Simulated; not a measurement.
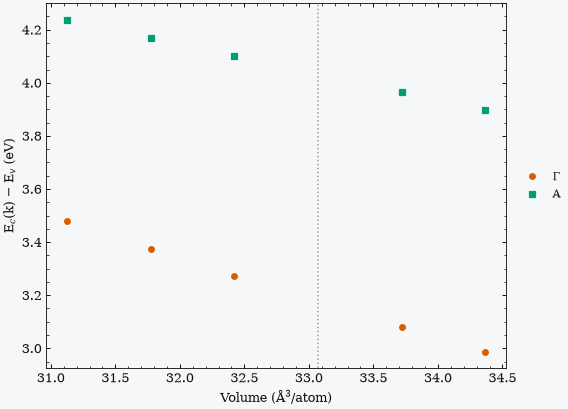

Lowest conduction level at each named k point, counted from the valence-band top at Γ. One run is left out (dotted line).

System: wurtzite MgTe, space group P6_3mc (No. 186), 4 atoms in the cell. The cell is scaled at fixed shape and fractional positions. At 33.07 Å³/atom, a = 4.550 Å, c = 7.379 Å (hexagonal axes). r2SCAN, built-in PAW, no spin polarisation, no spin-orbit coupling, 7×7×4 k mesh, 500 eV cutoff.

```
       volume  Γ (eV)  A (eV)
31.13 Å³/atom    3.48    4.24
31.77 Å³/atom    3.38    4.17
32.42 Å³/atom    3.27    4.10
33.72 Å³/atom    3.08    3.96
34.37 Å³/atom    2.99    3.90
```

> Fill in the row for 33.07 Å³/atom.

Fits through the other points against the logarithm of the volume give 3.18 eV at Γ and 4.03 eV at A (straight lines). The run itself gives 3.17 and 4.03 eV, within 0.01 eV of the estimates.

Spin-orbit coupling is left out, which matters for Te. The PAW data sets were made with another functional. LDA, GGA and most meta-GGA functionals understate gaps.

Wall time of the runs with 4 atoms in the input: r2SCAN single point (5 runs), 14 to 21 s each; r2SCAN band structure, 35 s. They ran on one thread of Intel Xeon at 2.3 GHz. The times give a sense of scale, and aren't a controlled comparison. The hosts were shared, so the times are rough. The program was a development build.
